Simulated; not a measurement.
# Geometry relaxation, with input and output: Ge2Sb2Te5 (part 1 of 2)

The run: geometry relaxation of Ge2Sb2Te5 (P-3m1, 9 atoms in the cell). Method and program: DFT PBE, scalar-relativistic, plane waves, PAW, no spin polarisation.

The structure derives from a Materials Project entry.

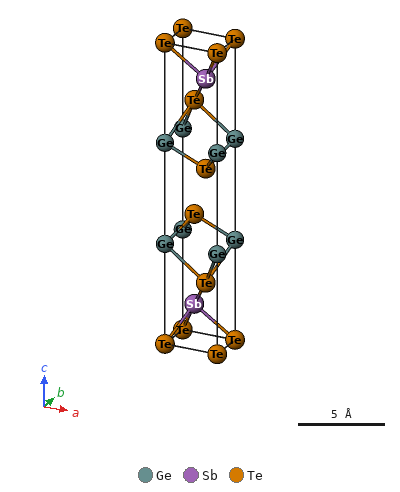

**Figure 1.** The structure as given in the input (ball-and-stick view of the cell of the calculation, seen slightly off an axis).

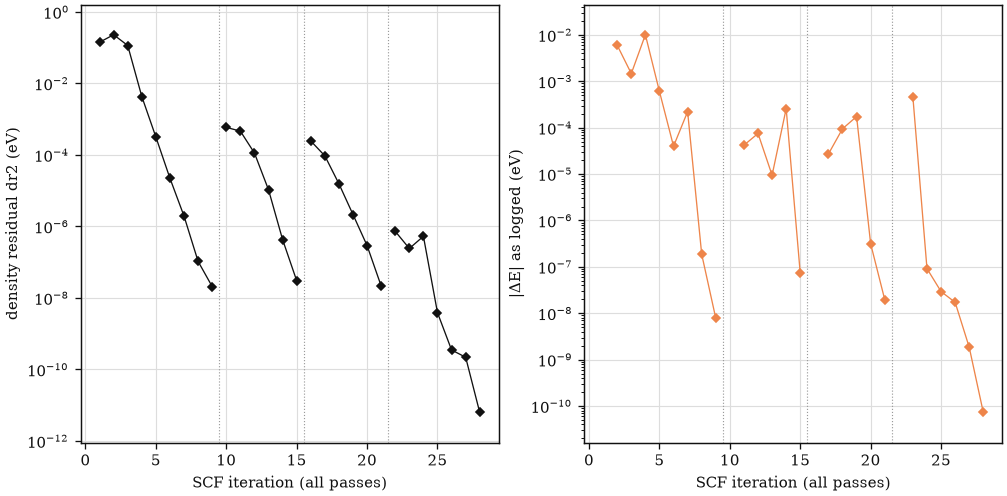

**Figure 2.** Convergence of the self-consistent field: density residual dr2 and size of the energy change against the SCF iteration. The dotted lines part the SCF passes of the relaxation: geometry steps, rejected trials and re-solves on a re-selected basis. The passes take 9, 6, 6 and 7 iterations.

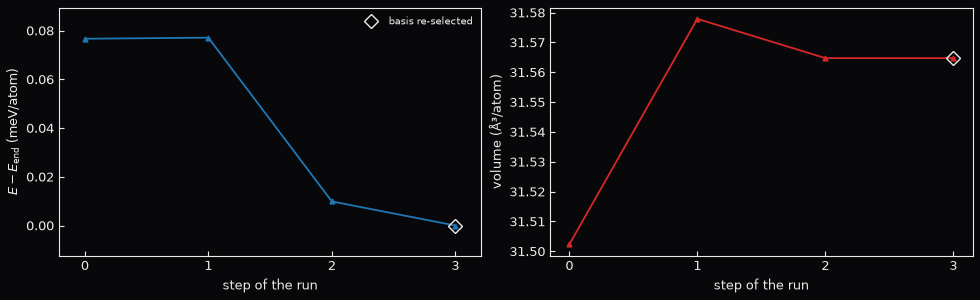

**Figure 3.** Progress of the relaxation, step by step (the first geometry is step 0 here and step 1 in the log). Over 2 geometry steps the energy falls by 0.1 meV per atom. Largest force component: 0.039 eV/Å at the start, 0.006 eV/Å at the end. Pressure: 0.00 GPa at the start and 0.01 GPa at the end. The largest moves relative to the cell, 0.012 Å, are those of Te6 and Te7. Largest moves by element: Te 0.012 Å, Sb 0.004 Å, Ge 0.004 Å. A last SCF at the same geometry on a re-selected plane-wave basis shifts the energy by next to nothing (0.0 meV per atom). (Atoms are counted from 1 in the order of the input.)

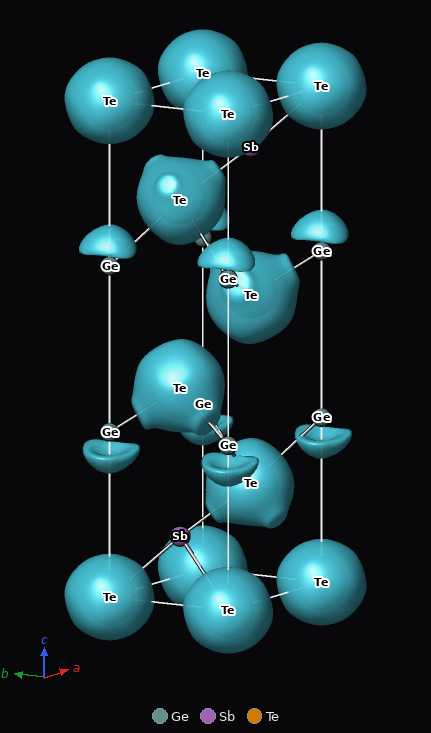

**Figure 4.** Isosurface of the ELF at 0.5 (cyan), seen at an oblique angle. Only the valence region is drawn (cores and ρ < 0.01 e/Å³ removed). Sticks mark near contacts. The outline is the cell set on symmetry axes. Along the contacts the grid gives the following. Ge–Te (2.84 Å): the ELF is about 0.70 at the midpoint. Sb–Te (3.02 Å): the ELF is about 0.60 at the midpoint. The plotted fields are those of the smooth pseudo-waves, so they aren't physical inside the PAW spheres.

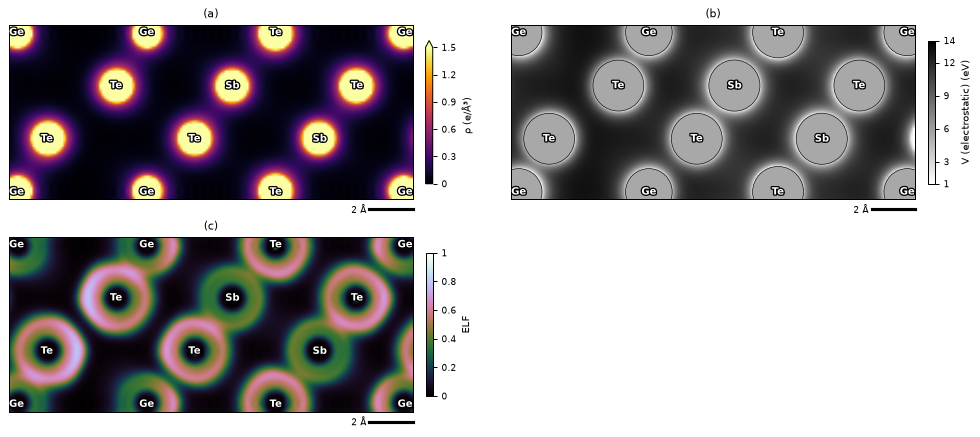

**Figure 5.** (a) valence charge density (pseudo); (b) electrostatic potential (local pseudopotential plus Hartree) felt by an electron; (c) ELF on the (110) plane of the conventional cell. Grey discs, where drawn, cover atomic cores. Ge–Te (2.84 Å): ρ at the midpoint is about 0.35 e/Å³; the ELF is about 0.70 at the midpoint. Sb–Te (3.02 Å): the density is about 0.3 e/Å³ at the midpoint; the ELF is about 0.60 at the midpoint. Sb–Te (3.19 Å): ρ is about 0.22 e/Å³ halfway; the ELF is about 0.45 at the midpoint. The density dies away to nearly zero in the voids. Outside the cores the potential energy rises away from the atoms and is highest about 2.9 Å from the nearest atoms; outside the discs it spans about 11 eV, and its zero is arbitrary.

These pictures come from the run below.

Input
```yaml
crystal:
  lattice:
    - [4.2648321257, 0.0, 0.0]
    - [-2.1324160628, 3.6934529637, 0.0]
    - [0.0, 0.0, 17.999105]
  atoms:
    - { symbol: Ge, position: [0.0, 0.0, 0.332252] }
    - { symbol: Ge, position: [0.0, 0.0, 0.667748] }
    - { symbol: Sb, position: [0.33333333, 0.66666667, 0.112658] }
    - { symbol: Sb, position: [0.66666667, 0.33333333, 0.887342] }
    - { symbol: Te, position: [0.0, 0.0, 0.0] }
    - { symbol: Te, position: [0.33333333, 0.66666667, 0.790108] }
    - { symbol: Te, position: [0.66666667, 0.33333333, 0.209892] }
    - { symbol: Te, position: [0.33333333, 0.66666667, 0.411045] }
    - { symbol: Te, position: [0.66666667, 0.33333333, 0.588955] }
basis:
  ecutwfc: 420
kpoints:
  mp_grid: { grid: [12, 12, 2] }
hamiltonian:
  xc: pbe
scf:
  occupations: { method: gaussian, width: 0.01 }
output:
  forces: true
  stress: true
  eigenvalues: true
  write_density: true
  write_potential: true
  elf: true
  volumetric_format: npy
relax:
  adjacent_minimum: "off"
  f_tol: 0.01
  max_steps: 80
  cell: { stress_tol: 0.05 }
```

Command:
```bash
dft run input.yaml --threads 4 --pin off --max-ram 9216MiB --backend cpu --events-out ev --progress --plain --runs-dir out
```

What the program printed
```
Engine: dft, x86_64-unknown-linux-gnu
Pseudopotentials: kind: paw
Pseudopotential: Ge, paw, valence charge 14, recommended cutoff 420 eV (normal), Ge.paw
Pseudopotential: Sb, paw, valence charge 15, recommended cutoff 420 eV (normal), Sb.paw
Pseudopotential: Te, paw, valence charge 16, recommended cutoff 420 eV (normal), Te.paw
Functional definition: PBE
  parameter kappa = 0.804
  parameter beta = 0.06672455060314922
  exchange = pbe_x(kappa = kappa, mu = beta*pi^2/3)
  correlation = pbe_c(beta = beta)
Crystal: 9 atoms, lattice volume = 283.521 Å³
Basis set: ecut = 420 eV, 5539 PW (Γ), exchange–correlation on 60×60×250 points (8 copies of the dense FFT grid, shifted against one another)
Bands: 83, of which v1, the nominal top of the filled ones, is band 69 counted from 1 (68 counted from 0)
Symmetry: 12 space group operations
Space group: P-3m1 (ITA 164), of the structure as read, at distance tolerance 6.6e-5 Å
k-points: 38 of 288
Non-local potential: Ge, projectors of the file, l = 0: 2, l = 1: 2, l = 2: 3, l = 3: 1
Non-local potential: Sb, projectors of the file, l = 0: 2, l = 1: 2, l = 2: 2, l = 3: 2
Non-local potential: Te, projectors of the file, l = 0: 2, l = 1: 2, l = 2: 2, l = 3: 2
PAW form: soft (Blöchl's): semilocal exchange-correlation on the pseudo side does not see the compensation charge
PAW one-centre angular grid: Ge, 590 points (default); XC on 64 Gauss nodes
PAW one-centre angular grid: Sb, 590 points (default); XC on 64 Gauss nodes
PAW one-centre angular grid: Te, 590 points (default); XC on 64 Gauss nodes
Initial density: superposition of atomic densities (neutral atoms: chi_scale 0, normalization atom), corrected by the library's trained network
Initial wavefunctions: pseudopotential atomic-orbital guess
Functional: x = pbe(κ = 0.804, μ = 0.2195149727645171), c = pbe(β = 0.06672455060314922)
SCF iter   1: F=—  HF=-56459.574979 eV  |F-HF|=—  |Δ(HF+E_count)|=         —  Δρ=2.32e-3  dr2=1.42e-1  ethr=1.77e-3  ⟨swp⟩=6.4  Hψ=12051  notcnv=0  defer=12
preconditioner: auto → Resta (q_TF=auto, 2.420 Å⁻¹)  ε∞=4.5  [insulator: Δε(μ)=0.070 eV  Ē_g=8.155 eV  σ=0.010 eV  W_gap=1.00  n_scr=66 (ndim 8)  ℏωp=15.3 eV  f_vac=0.024  D(μ)=0.00/eV (n_scr^D=0)  ε∞_Penn≈4.5]
SCF iter   2: F=—  HF=-56459.568986 eV  |F-HF|=—  |Δ(HF+E_count)|=   5.99e-3  Δρ=2.06e-3  dr2=2.30e-1  ethr=1.03e-4  ⟨swp⟩=2.5  Hψ=4495  notcnv=0  defer=310
preconditioner: auto → LDOS  [insulator: Δε(μ)=0.033 eV  Ē_g=8.153 eV  σ=0.010 eV  W_gap=0.98  n_scr=66 (ndim 8)  ℏωp=15.3 eV  f_vac=0.024  D(μ)=0.22/eV (n_scr^D=2)  ε∞_Penn≈4.5  β→1.0]
SCF iter   3: F=—  HF=-56459.567520 eV  |F-HF|=—  |Δ(HF+E_count)|=   1.47e-3  Δρ=1.95e-3  dr2=1.15e-1  ethr=1.03e-4  ⟨swp⟩=3.1  Hψ=3875  notcnv=0  defer=310
SCF iter   4: F=—  HF=-56459.557376 eV  |F-HF|=—  |Δ(HF+E_count)|=   1.01e-2  Δρ=5.24e-4  dr2=4.30e-3  ethr=8.34e-5  ⟨swp⟩=2.6  Hψ=3374  notcnv=0  defer=310
SCF iter   5: F=—  HF=-56459.556772 eV  |F-HF|=—  |Δ(HF+E_count)|=   6.04e-4  Δρ=1.33e-4  dr2=3.17e-4  ethr=3.11e-6  ⟨swp⟩=2.0  Hψ=3743  notcnv=0  defer=310
SCF iter   6: F=—  HF=-56459.556732 eV  |F-HF|=—  |Δ(HF+E_count)|=   3.99e-5  Δρ=4.04e-5  dr2=2.22e-5  ethr=2.30e-7  ⟨swp⟩=2.0  Hψ=3494  notcnv=0  defer=310
SCF iter   7: F=—  HF=-56459.556510 eV  |F-HF|=—  |Δ(HF+E_count)|=   2.22e-4  Δρ=1.30e-5  dr2=1.94e-6  ethr=1.61e-8  ⟨swp⟩=2.0  Hψ=4187  notcnv=0  defer=310
SCF iter   8: F=—  HF=-56459.556510 eV  |F-HF|=—  |Δ(HF+E_count)|=   1.87e-7  Δρ=4.23e-6  dr2=1.05e-7  ethr=1.41e-9  ⟨swp⟩=2.0  Hψ=3845  notcnv=0  defer=310
SCF iter   9: F=-56459.556510 eV  HF=-56459.556510 eV  |F-HF|=1.35e-8  |Δ(HF+E_count)|=   7.81e-9  Δρ=1.51e-6  dr2=2.08e-8  ethr=7.25e-11  ⟨swp⟩=15.6  Hψ=24449  notcnv=0
SCF 1 converged in 9 iterations: F = -56459.556510 eV  dr2 = 2.08e-8
  greatest PAW one-centre occupation: 0.998 electrons in one spin orbital (limit 2), on the Ge atom at site 1 (counted from 0), in its partial waves of l = 2
relax step   1: F+E_penalty+E_count = -56459.55650991 eV  Δ(F+E_penalty+E_count) = +0.000e0 eV  max|allowed force component| = 3.929e-2 eV/Å  Δτ_max = 0.0000 Å  P = -0.004 GPa  Ω = 283.521 Å³  (9 SCF iters, dr2 threshold 1.00e-7 eV, accepted)
Crystal: 9 atoms, lattice volume = 284.201 Å³
Basis set: ecut = 420 eV, 5563 PW (Γ), exchange–correlation on 60×60×250 points (8 copies of the dense FFT grid, shifted against one another)
Initial density: handed on by an earlier stage of this run
Initial wavefunctions: those handed on with the density
iter 1 solved again at ethr=3.79e-7 eV; its pass at ethr=3.10e-3 eV (dr2=5.22e-4 eV) is discarded
SCF iter   1: F=—  HF=-56459.556807 eV  |F-HF|=—  |Δ(HF+E_count)|=         —  Δρ=4.51e-4  dr2=5.91e-4  ethr=3.79e-7  ⟨swp⟩=3.7  Hψ=13836  notcnv=0  defer=1
preconditioner: auto → LDOS  [insulator: Δε(μ)=0.028 eV  Ē_g=8.162 eV  σ=0.010 eV  W_gap=0.95  n_scr=66 (ndim 8)  ℏωp=15.3 eV  f_vac=0.026  D(μ)=0.64/eV (n_scr^D=2)  ε∞_Penn≈4.5  β→1.0]
SCF iter   2: F=—  HF=-56459.556849 eV  |F-HF|=—  |Δ(HF+E_count)|=   4.20e-5  Δρ=2.04e-4  dr2=4.63e-4  ethr=3.79e-7  ⟨swp⟩=2.0  Hψ=6288  notcnv=0
SCF iter   3: F=—  HF=-56459.556774 eV  |F-HF|=—  |Δ(HF+E_count)|=   7.51e-5  Δρ=7.07e-5  dr2=1.13e-4  ethr=3.35e-7  ⟨swp⟩=2.0  Hψ=5239  notcnv=0
SCF iter   4: F=—  HF=-56459.556764 eV  |F-HF|=—  |Δ(HF+E_count)|=   9.46e-6  Δρ=3.34e-5  dr2=1.06e-5  ethr=8.16e-8  ⟨swp⟩=1.5  Hψ=3318  notcnv=0
SCF iter   5: F=—  HF=-56459.556506 eV  |F-HF|=—  |Δ(HF+E_count)|=   2.58e-4  Δρ=7.86e-6  dr2=4.28e-7  ethr=7.69e-9  ⟨swp⟩=2.3  Hψ=4279  notcnv=0
SCF iter   6: F=-56459.556506 eV  HF=-56459.556506 eV  |F-HF|=2.03e-8  |Δ(HF+E_count)|=   7.20e-8  Δρ=2.05e-6  dr2=3.04e-8  ethr=6.99e-11  ⟨swp⟩=10.5  Hψ=21777  notcnv=0
SCF 2 converged in 6 iterations: F = -56459.556506 eV  dr2 = 3.04e-8
relax step   2: F+E_penalty+E_count = -56459.55650626 eV  Δ(F+E_penalty+E_count) = +3.653e-6 eV  max|allowed force component| = 3.206e-2 eV/Å  Δτ_max = 0.0185 Å  P = +0.074 GPa  Ω = 284.201 Å³  energy of the carried Pulay correction = -1.089e-4 eV  (6 SCF iters, dr2 threshold 9.65e-8 eV, accepted)
Crystal: 9 atoms, lattice volume = 284.083 Å³
iter 1 solved again at ethr=1.63e-7 eV; its pass at ethr=3.10e-3 eV (dr2=2.24e-4 eV) is discarded
SCF iter   1: F=—  HF=-56459.557354 eV  |F-HF|=—  |Δ(HF+E_count)|=         —  Δρ=3.81e-4  dr2=2.46e-4  ethr=1.63e-7  ⟨swp⟩=3.0  Hψ=15618  notcnv=0
preconditioner: auto → LDOS  [insulator: Δε(μ)=0.032 eV  Ē_g=8.155 eV  σ=0.010 eV  W_gap=0.97  n_scr=66 (ndim 8)  ℏωp=15.3 eV  f_vac=0.024  D(μ)=0.39/eV (n_scr^D=2)  ε∞_Penn≈4.5  β→1.0]
SCF iter   2: F=—  HF=-56459.557381 eV  |F-HF|=—  |Δ(HF+E_count)|=   2.71e-5  Δρ=1.44e-4  dr2=9.43e-5  ethr=1.63e-7  ⟨swp⟩=2.5  Hψ=5765  notcnv=0
SCF iter   3: F=—  HF=-56459.557286 eV  |F-HF|=—  |Δ(HF+E_count)|=   9.48e-5  Δρ=5.04e-5  dr2=1.56e-5  ethr=6.83e-8  ⟨swp⟩=2.0  Hψ=5776  notcnv=0
SCF iter   4: F=—  HF=-56459.557112 eV  |F-HF|=—  |Δ(HF+E_count)|=   1.74e-4  Δρ=1.31e-5  dr2=2.15e-6  ethr=1.13e-8  ⟨swp⟩=2.0  Hψ=5618  notcnv=0
SCF iter   5: F=—  HF=-56459.557111 eV  |F-HF|=—  |Δ(HF+E_count)|=   3.14e-7  Δρ=3.86e-6  dr2=2.91e-7  ethr=1.56e-9  ⟨swp⟩=2.1  Hψ=3810  notcnv=0
SCF iter   6: F=-56459.557111 eV  HF=-56459.557111 eV  |F-HF|=1.71e-8  |Δ(HF+E_count)|=   1.97e-8  Δρ=1.27e-6  dr2=2.16e-8  ethr=5.02e-11  ⟨swp⟩=9.7  Hψ=19641  notcnv=0
SCF 3 converged in 6 iterations: F = -56459.557111 eV  dr2 = 2.16e-8
relax step   3: F+E_penalty+E_count = -56459.55711132 eV  Δ(F+E_penalty+E_count) = -6.051e-4 eV  max|allowed force component| = 5.957e-3 eV/Å  Δτ_max = 0.0165 Å  P = +0.010 GPa  Ω = 284.083 Å³  energy of the carried Pulay correction = -8.998e-5 eV  (6 SCF iters, dr2 threshold 6.93e-8 eV, accepted)
Initial wavefunctions: pseudopotential atomic-orbital guess (no wavefunctions were taken with the density)
iter 1 solved again at ethr=1.00e-6 eV; its pass at ethr=3.10e-3 eV (dr2=1.38e-3 eV) is discarded
```

Cost: a run of the PBE cell relaxation behind this (9 atoms in its input) took 62 s of wall time on 4 threads of AMD EPYC 7R43 (Zen 3), with a peak memory of 1.3 GiB. The host was shared, and the program was a development build.
